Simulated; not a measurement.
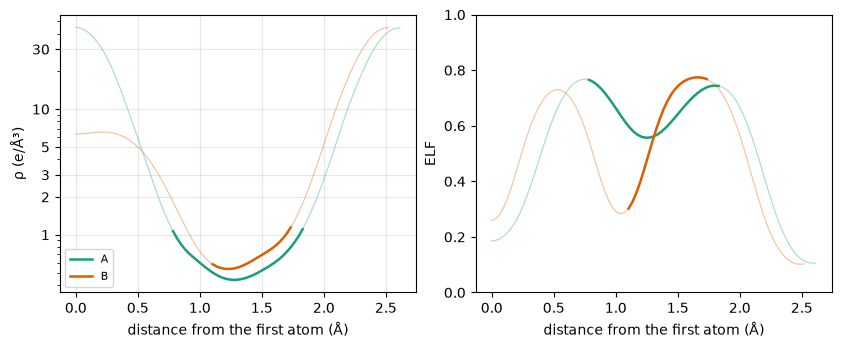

*Mo₄Se₉ (cell with a defect). Valence electron density and ELF along straight lines between neighbouring atoms. Thin, pale parts lie inside the atomic spheres.*

Computed without spin polarisation.

The calculation used DFT PBE, scalar-relativistic, plane waves, PAW.

In a PAW calculation such maps are meaningful between the atoms, not at the nuclei.

The calculation's input:

```
crystal:
  lattice:
    - [-6.6419223477, 1.9173578277, -7.4957537622]
    - [4.9814417608, 4.7933945692, -7.4957537622]
    - [1.6604805869, -6.710752397, -7.4957537622]
  atoms:
    - { symbol: Se, position: [0.2562976052, 0.6409129898, 0.1024514513] }
    - { symbol: Mo, position: [0.9486052975, 0.8716822206, 0.1793745283] }
    - { symbol: Mo, position: [0.5639899129, 0.410143759, 0.0255283744] }
    - { symbol: Mo, position: [0.1793745283, 0.9486052975, 0.8716822206] }
    - { symbol: Mo, position: [0.7947591436, 0.4870668359, 0.7178360667] }
    - { symbol: Mo, position: [0.0255283744, 0.5639899129, 0.410143759] }
    - { symbol: Mo, position: [0.6409129898, 0.1024514513, 0.2562976052] }
    - { symbol: Mo, position: [0.8716822206, 0.1793745283, 0.9486052975] }
    - { symbol: Mo, position: [0.4870668359, 0.7178360667, 0.7947591436] }
    - { symbol: Mo, position: [0.1024514513, 0.2562976052, 0.6409129898] }
    - { symbol: Mo, position: [0.7178360667, 0.7947591436, 0.4870668359] }
    - { symbol: Mo, position: [0.3332206821, 0.3332206821, 0.3332206821] }
    - { symbol: Mo, position: [0.410143759, 0.0255283744, 0.5639899129] }
    - { symbol: Se, position: [0.5154295384, 0.900044923, 0.3615833845] }
    - { symbol: Se, position: [0.2077372307, 0.1308141538, 0.4385064615] }
    - { symbol: Se, position: [0.8231218461, 0.6692756922, 0.2846603076] }
    - { symbol: Se, position: [0.4385064615, 0.2077372307, 0.1308141538] }
    - { symbol: Se, position: [0.0538910768, 0.7461987691, 0.9769679999] }
    - { symbol: Se, position: [0.2846603076, 0.8231218461, 0.6692756922] }
    - { symbol: Se, position: [0.900044923, 0.3615833845, 0.5154295384] }
    - { symbol: Se, position: [0.1308141538, 0.4385064615, 0.2077372307] }
    - { symbol: Se, position: [0.7461987691, 0.9769679999, 0.0538910768] }
    - { symbol: Se, position: [0.3615833845, 0.5154295384, 0.900044923] }
    - { symbol: Se, position: [0.9769679999, 0.0538910768, 0.7461987691] }
    - { symbol: Se, position: [0.5923526153, 0.5923526153, 0.5923526153] }
    - { symbol: Se, position: [0.6692756922, 0.2846603076, 0.8231218461] }
    - { symbol: Se, position: [0.6638366257, 0.0484520103, 0.5099904718] }
    - { symbol: Se, position: [0.356144318, 0.2792212411, 0.5869135488] }
    - { symbol: Se, position: [0.9715289334, 0.8176827795, 0.4330673949] }
    - { symbol: Se, position: [0.5869135488, 0.356144318, 0.2792212411] }
    - { symbol: Se, position: [0.2022981641, 0.8946058564, 0.1253750872] }
    - { symbol: Se, position: [0.4330673949, 0.9715289334, 0.8176827795] }
    - { symbol: Se, position: [0.0484520103, 0.5099904718, 0.6638366257] }
    - { symbol: Se, position: [0.2792212411, 0.5869135488, 0.356144318] }
    - { symbol: Se, position: [0.8946058564, 0.1253750872, 0.2022981641] }
    - { symbol: Se, position: [0.5099904718, 0.6638366257, 0.0484520103] }
    - { symbol: Se, position: [0.1253750872, 0.2022981641, 0.8946058564] }
    - { symbol: Se, position: [0.7407597026, 0.7407597026, 0.7407597026] }
    - { symbol: Se, position: [0.8176827795, 0.4330673949, 0.9715289334] }
  host:
    lattice:
      - [1.6604805869, 0.9586789139, 7.4957537622]
      - [-1.6604805869, 0.9586789139, 7.4957537622]
      - [0.0, -1.9173578277, 7.4957537622]
    atoms:
      - { symbol: Mo, position: [0.6667793179, 0.6667793179, 0.6667793179] }
      - { symbol: Se, position: [0.4076473847, 0.4076473847, 0.4076473847] }
      - { symbol: Se, position: [0.2592402974, 0.2592402974, 0.2592402974] }
basis:
  ecutwfc: 420
  xc_grid: 2
kpoints:
  mp_grid: { grid: [2, 2, 2], shift: [0.5, 0.5, 0.5] }
hamiltonian:
  xc: pbe
scf:
  occupations: { method: gaussian, width: 0.01 }
output:
  forces: true
  stress: false
  eigenvalues: true
  charged_corrections:
    defect_position: [0.25629761, 0.64091299, 0.10245145]
    epsilon: [[15.0096, 0.0, 0.0], [0.0, 15.0096, 0.0], [0.0, 0.0, 4.1625]]
  write_density: true
  write_potential: true
  elf: true
  volumetric_format: npy
relax:
  adjacent_minimum: "off"
  f_tol: 0.025
  max_steps: 45
```

Run with:

```sh
dft run input.yaml --threads 4 --pin off --max-ram 10240MiB --backend cpu --events-out ev --progress --plain --runs-dir out
```

The fields are those of the run's last geometry, not of the input's.

**Which curve belongs to which contact (Mo–Se and Se–Se)? The first atom named is at distance zero.**

Curve A: Se–Se (2.61 Å): ρ is about 0.44 e/Å³ halfway; the ELF is about 0.55 at the midpoint. Curve B: Mo–Se (2.52 Å): the density is about 0.54 e/Å³ at the midpoint; the ELF is about 0.50 at the midpoint.

Timing: the PBE relaxation behind this (39 atoms in its input) took 2.8 min on 4 threads of AMD EPYC 7B13 (Zen 3), with a peak memory of 3.3 GiB. The machine was shared with other jobs. The program was a development build.
